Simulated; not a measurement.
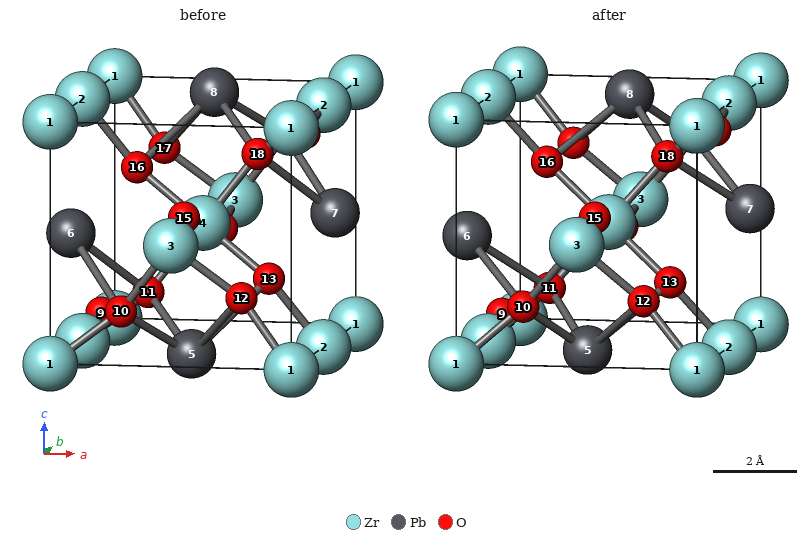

The structure of a crystal of ZrPbO3 (set up in Pnma) before (left) and after (right) a relaxation, at one scale.

Style: ball-and-stick. Shown: the cell of the calculation, slightly off an axis.

Case: volume × 1.06, shape and atoms relaxed.

Method: DFT PBEsol, scalar-relativistic, plane waves, PAW. Settings: plane-wave cutoff 420 eV; k-point mesh 4 × 4 × 4; occupations gaussian; smearing width 0.02 eV; no spin polarisation; cell relaxed at fixed volume; force threshold 0.01 eV/Å; at most 30 steps.

Summarise the run.

The run was cut off at its time limit before the relaxation converged, so the last structure is only a point on the way. After 11 accepted moves (12 points after the start) the energy has fallen by 1.7 meV per atom. The largest force component goes from 0.053 to 0.062 eV/Å. Pressure: −8.74 GPa at the start and −7.46 GPa at the end. The line search rejected the trial step at point 11 of the run, counted from 0. The largest moves relative to the cell, 0.25 Å, are those of Pb atoms. Largest moves by element: Pb 0.25 Å, O 0.14 Å. Zr stays in place. The drawn cell changes at constant volume: a 5.950 → 5.941 Å (−0.2 %), b 8.382 → 8.319 Å (−0.7 %), c 5.917 → 5.970 Å (+0.9 %). Near-neighbour distances that change, for instance: O–Pb 2.597 → 2.736 Å, O–Pb 2.588 → 2.483 Å, O–Pb 2.890 → 2.842 Å, O–Zr 2.136 → 2.116 Å. Bond angles that change, for instance: Zr–O–Pb 103.9° → 99.3°, O–Zr–O 90.0° → 93.5°, O–Zr–O 90.0° → 86.5°. The space group stays Pnma (No. 62).

Cost: the PBEsol fixed-volume relaxation behind this (20 atoms in its input) was stopped at its time limit after 8.8 min of wall time on 4 threads of AMD EPYC (Zen 3), with a peak memory of 1.5 GiB. Launch command: `dft run input.yaml --threads 4 --pin off --max-ram 10240MiB --backend cpu --events-out ev --progress --plain --runs-dir out`. The host was shared, and the program was a development build.
